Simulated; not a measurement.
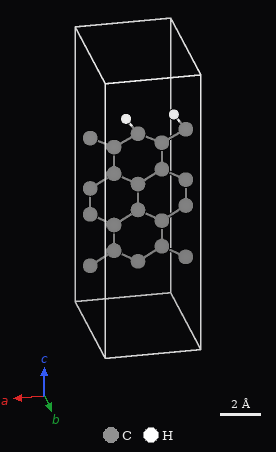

This is the input geometry for a constrained relaxation of a slab of composition HC₈ (cut from the P6/mmm phase). The picture is a ball-and-stick view of the 2 repeat of the cell, with the vacuum cut short, seen from a free direction.

Case: H put at a bridge C-C site. The slab is the (1 0 0) face of C with H on it. 4 atoms are held fixed.

Method: DFT PBEsol, scalar-relativistic, plane waves, PAW.

The input:
```yaml
crystal:
  lattice:
    - [2.458814022, 0.0, 0.0]
    - [0.0, 8.5228814198, 0.0]
    - [0.0, 0.0, 26.0979846874]
  atoms:
    - { symbol: C, position: [0.0, 0.0, 0.3256956467] }
    - { symbol: C, position: [0.5, 0.0, 0.3528930904] }
    - { symbol: C, position: [0.5, 0.0, 0.4072879777] }
    - { symbol: C, position: [0.0, 0.0, 0.4344854214] }
    - { symbol: C, position: [0.0, 0.0, 0.4894078329] }
    - { symbol: C, position: [0.5, 0.0, 0.5160372344] }
    - { symbol: C, position: [0.5, 0.0, 0.5724452402] }
    - { symbol: C, position: [0.0, 0.0, 0.5961494183] }
    - { symbol: H, position: [0.25, 1.0, 0.629868497] }
basis:
  ecutwfc: 420
kpoints:
  mp_grid: { grid: [12, 4, 1] }
hamiltonian:
  xc: pbesol
scf:
  occupations: { method: gaussian, width: 0.1 }
output:
  forces: true
  eigenvalues: true
  write_density: true
  write_potential: true
  elf: true
  volumetric_format: npy
relax:
  adjacent_minimum: "off"
  f_tol: 0.03
  max_steps: 70
  constraints: [{ sites: [0, 1, 2, 3] }]
efield:
  axis: 3
  dipole_correction: true
  ramp_width: 0.04
```

Run as
```bash
dft run input.yaml --threads 1 --pin off --max-ram 2560MiB --backend cpu --events-out ev --progress --plain --runs-dir out
```

What does the optimiser find from here?

Answer. Over 4 accepted moves (5 points after the start) the energy falls by 1.360 eV per cell of the calculation. The largest force component left free by the constraints goes from 4.4 to 0.029 eV/Å. 1 step only repeated the SCF at the same geometry. The atom that moves furthest is H9 (0.66 Å). Largest moves by element: H 0.66 Å, C 0.03 Å. The cell doesn't change. Near-neighbour distances that change, for instance: C6–C7 1.472 → 1.440 Å, C7–C8 1.376 → 1.404 Å, C8–H9 1.073 → 1.096 Å, C5–C6 1.412 → 1.417 Å. Bond angles that change, for instance: C7–C8–H9 81.8° → 118.8°, C7–C8–H9 151.6° → 119.0°, C8–C7–C8 126.6° → 122.2°.

History of the run:

| step | E − E(0), meV/atom | largest force component, eV/Å | note |
| --- | --- | --- | --- |
| 0 | 0.00 | 4.4163 |  |
| 1 | -80.09 | 2.3205 |  |
| 2 | -133.47 | 1.2523 |  |
| 3 | -147.10 | 0.5669 |  |
| 4 | -151.06 | 0.0268 |  |
| 5 | -151.06 | 0.0287 | same geometry, SCF repeated |

The end point in the same view:

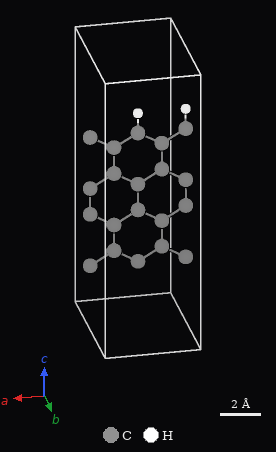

Limits of the set-up: the periodic images lie only 2.5 Å apart, so the values are limited by the cell's size.

Cost: the PBEsol relaxation behind this (9 atoms in its input) took 2.9 min of wall time on one thread of Intel Xeon Platinum 8488C (Sapphire Rapids), with a peak memory of 0.73 GiB. The host was shared, and the program was a development build.
